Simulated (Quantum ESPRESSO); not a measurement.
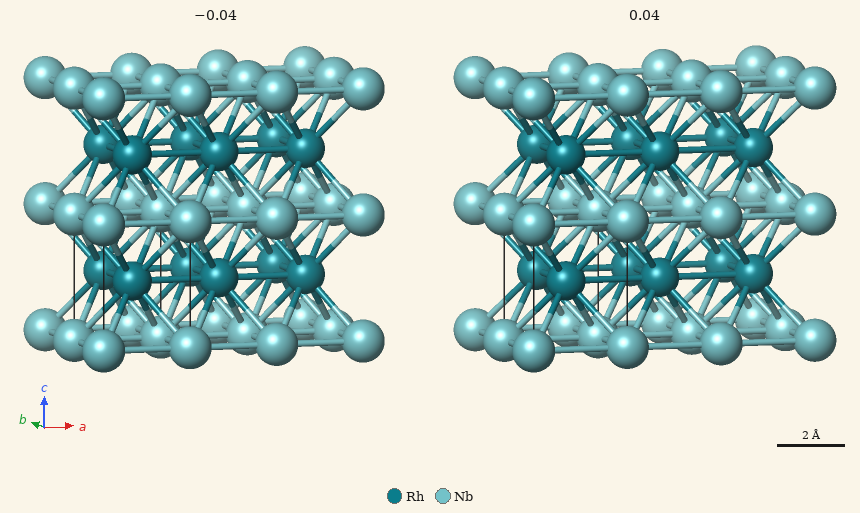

A crystal of NbRh (set up in Pmmm), held at several strains, with the atoms relaxed (per unit of the tabulated number the cell is strained by 1.0 along a). The picture shows the first and the last member. Style: ball-and-stick. Shown: the cell of the calculation, repeated 3 × 2 × 2 with one cell outlined, slightly off an axis.

Computed with Quantum ESPRESSO 7.5: PBEsol, GBRV 1.5 PBEsol. Set-up: plane-wave cutoff 612.3 eV; k-point mesh 9 × 9 × 7; occupations fermi-dirac; smearing width 0.05 eV; no spin polarisation.

| strain | energy (meV/atom) |
| --- | --- |
| −0.04 | 25.66 |
| −0.02 | ? |
| −0.01 | −0.18 |
| 0 | 0.00 |
| 0.01 | 3.97 |
| 0.02 | 11.24 |
| 0.04 | 33.88 |

**Estimate the missing row from the others, and compare with the calculation.**

A parabola through three neighbouring rows (−0.04, −0.01, 0) gives, with Lagrange weights, (0.1667)(25.66) + (1.3333)(−0.18) + (−0.5000)(0.00) = 4.04 meV/atom. The calculation gives 3.81 meV/atom. The estimate is 0.23 meV/atom too high. From the first member to the last: Nb–Nb 2.728 → 2.956 Å, Rh–Rh 2.728 → 2.956 Å, Nb–Rh 2.740 → 2.798 Å.

The whole series:

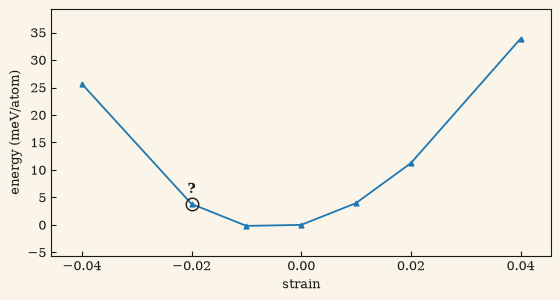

Whether another phase lies lower wasn't checked.

Time and hardware: 7 timed runs behind this (PBEsol relaxation; inputs of 2 atoms) took 9.6 to 15 s of wall time each (median 14 s), on 2 MPI ranks of Arm Neoverse V2. Launch command: `OMP_NUM_THREADS=1 mpirun -n 2 pw.x -nk 2 -in pw.in > pw.out`. The hosts were shared with other jobs, which can slow a run.
